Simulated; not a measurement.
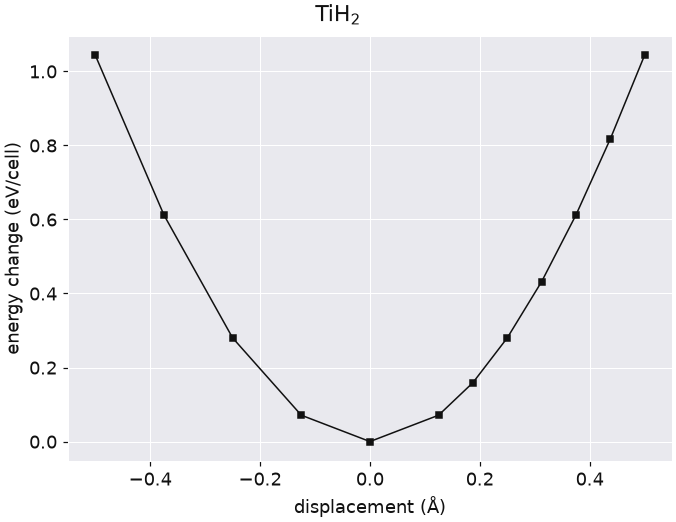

The figure shows the energy change against displacement for TiH₂, space group I4/mmm (No. 139).

Starting cell:
```xyz
3
Lattice="-1.5965 1.5965 2.1335 1.5965 -1.5965 2.1335 1.5965 1.5965 -2.1335" Properties=species:S:1:pos:R:3 pbc="T T T"
Ti    0.0000    0.0000    0.0000
H     0.0000    1.5965    1.0668
H     1.5965    0.0000    1.0668
```

Calculation: all atoms of one element of a crystal moved along a line, all else fixed, by plane-wave density functional theory with PAW datasets, free energies less that of the undisturbed cell, pressure positive in compression; scalar-relativistic. Level: PBEsol, no spin polarisation.

- wave cutoff: 420 eV
- k mesh: 20×20×20
- occupations: Gaussian
- smearing width: 0.15 eV
- k shift: (0, 0, 0) (mesh steps)
- start: as given
- moved element: Ti
- direction: (0, 0, 1) (Cartesian unit vector)

The points at displacement −0.375, −0.125, 0.25 and 0.5 follow from computed ones by symmetry.

From this curve and the settings, what does the calculation give for the force along the direction (sum over moved atoms) and pressure at the same points?

The force along the direction (sum over moved atoms) falls from 3.76 eV/Å at displacement −0.5000 Å to −3.76 eV/Å at 0.5000 Å, and changes sign near 0.00 Å. The pressure goes from 7.6 GPa at displacement −0.5000 Å to 7.6 GPa at 0.5000 Å, not monotonically, with a low of −5.5 GPa at 0.0000 Å, and changes sign near −0.30 Å and 0.31 Å.

| displacement (Å) | force along the direction (sum over moved atoms) (eV/Å) | pressure (GPa) |
| --- | --- | --- |
| −0.5000 | 3.76 | 7.6 |
| −0.3750 | 3.09 | 2.4 |
| −0.2500 | 2.19 | −1.8 |
| −0.1250 | 1.13 | −4.5 |
| 0.0000 | 0.00 | −5.5 |
| 0.1250 | −1.13 | −4.5 |
| 0.1875 | −1.68 | −3.4 |
| 0.2500 | −2.19 | −1.8 |
| 0.3125 | −2.66 | 0.2 |
| 0.3750 | −3.09 | 2.4 |
| 0.4375 | −3.47 | 4.9 |
| 0.5000 | −3.76 | 7.6 |

Limits of the calculation: reference crystal is not relaxed.

Cost: 7 of the runs behind this (PBEsol single point; inputs of 3 atoms) needed 14 to 16 s of wall time each (median 15 s), on one thread of Arm Neoverse V1 (where recorded). Some hosts were shared, and the program was a development build.
